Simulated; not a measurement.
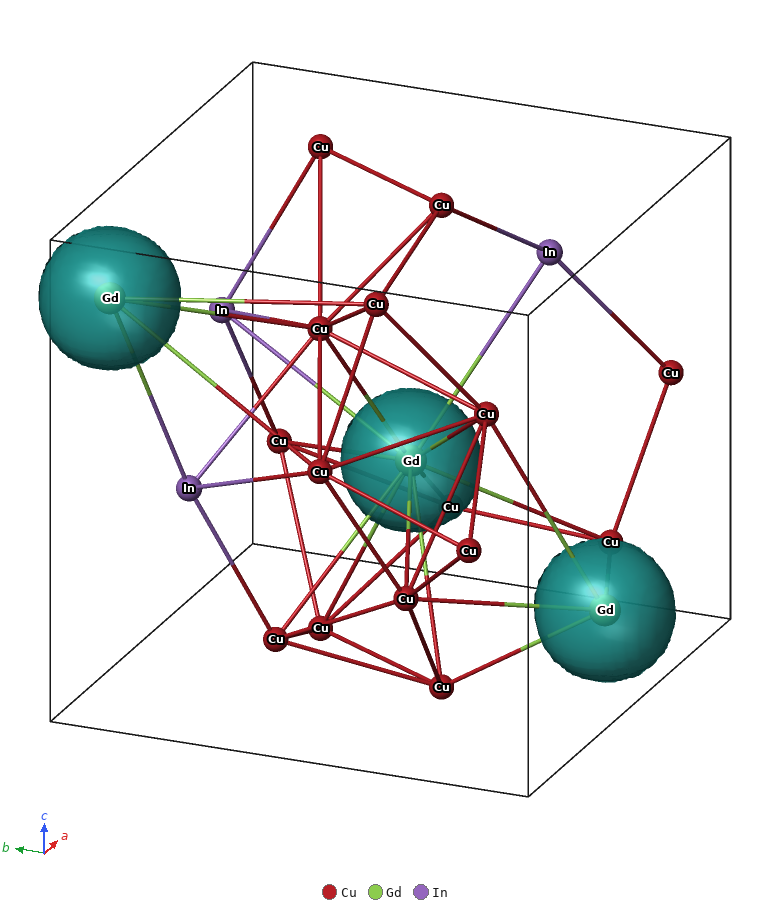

GdInCu4 (amorphous cell). Isosurface of the spin density at +0.15 e/Å³ (teal), seen at an oblique angle. Sticks mark near contacts.

Not relaxed (largest force component 0.8 eV/Å); spin-polarised.

Computed with an electronic-structure code, DFT PBE, scalar-relativistic, plane waves, PAW.

Core electrons are frozen (PAW), and the valence fields are smoothed inside the atomic spheres.

> Which atoms carry the moments, and with what signs?

The spin density sits on Gd: +7.0 μB (×3) in one cell of 18 atoms: parallel moments (a ferromagnetic arrangement) in this solution. The cell of the calculation (18 atoms) carries 22.2 μB of net spin moment.

Timing: the PBE single point behind this (18 atoms in its input) took 56 s of wall time on 8 threads of Arm Neoverse V1, with a peak memory of 3.3 GiB. The host was shared, so the time is rough. The program was a development build.
